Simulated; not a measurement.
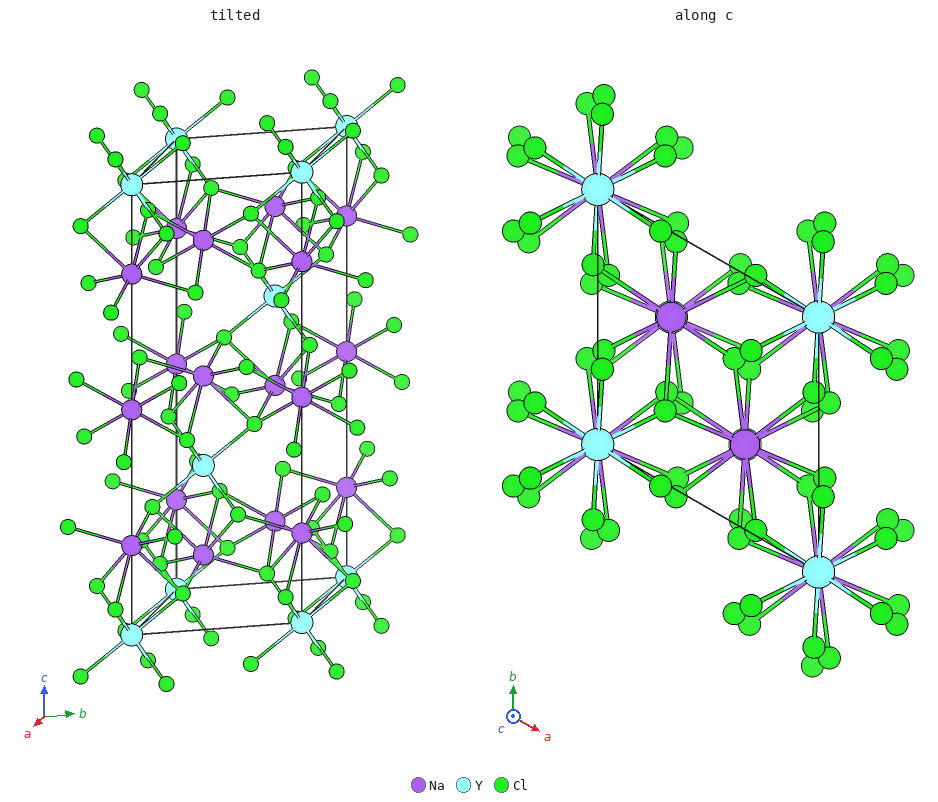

Shown here is a ball-and-stick view of the crystal, taken slightly off an axis and along the c axis. The outline marks the conventional unit cell. A few atoms beyond the faces are included.

Na3YCl6, space group R-3 (No. 148), a = 7.123 Å, b = 7.123 Å, c = 18.864 Å, α = 90.00°, β = 90.00°, γ = 120.00°. Its origin is a structure listed in the Materials Project. Earlier steps of the study may have refined or changed the cell and positions. A calculation with the program used it as input.

This one geometry was computed with an electronic-structure code (DFT, plane waves, PAW) at four levels of theory: LDA, r2SCAN, PBE and PBE with spin-orbit coupling.

Which level gives the highest pressure at this volume, and what does that say about its equilibrium volume?

Answer. Highest: PBE (0.0 GPa) and PBE with spin-orbit coupling (0.0 GPa), which points to the largest equilibrium volume. Lowest, with the smallest volume: LDA (-2.8 GPa). Levels within 0.5 GPa of each other can't be told apart.

How does the band gap change with the level of theory?

Answer. LDA: a gap of 5.03 eV, indirect; PBE with spin-orbit coupling: a gap of 5.28 eV, indirect; PBE: a gap of 5.30 eV, indirect; r2SCAN: a gap of 5.86 eV, indirect.

Collect the results in a table.

Answer.
| level | cutoff (eV) | k-mesh of the run's cell | gap (eV) | pressure (GPa) |
| --- | --- | --- | --- | --- |
| LDA | 420 | 6×6×6 | 5.03 | -2.8 |
| r2SCAN | 500 | 6×6×6 | 5.86 | -0.8 |
| PBE | 420 | 6×6×6 | 5.30 | 0.0 |
| PBE with spin-orbit coupling | 420 | 6×6×6 | 5.28 | 0.0 |

Gaps are taken on the k-mesh or band path of each run.

Wall times with 10 atoms in the input: PBE single point, 1.9 min; LDA single point, 2 min; r2SCAN single point, 3.3 min; PBE single point with spin-orbit coupling, 6.7 min. They ran on 2 threads of Arm Neoverse V2. Launch command: `dft run input.yaml --threads 2 --pin off --max-ram 5120MiB --backend cpu --events-out ev --progress --plain --runs-dir out`. Each time covers all that its run computed. The hosts were shared with other jobs. The program was a development build.
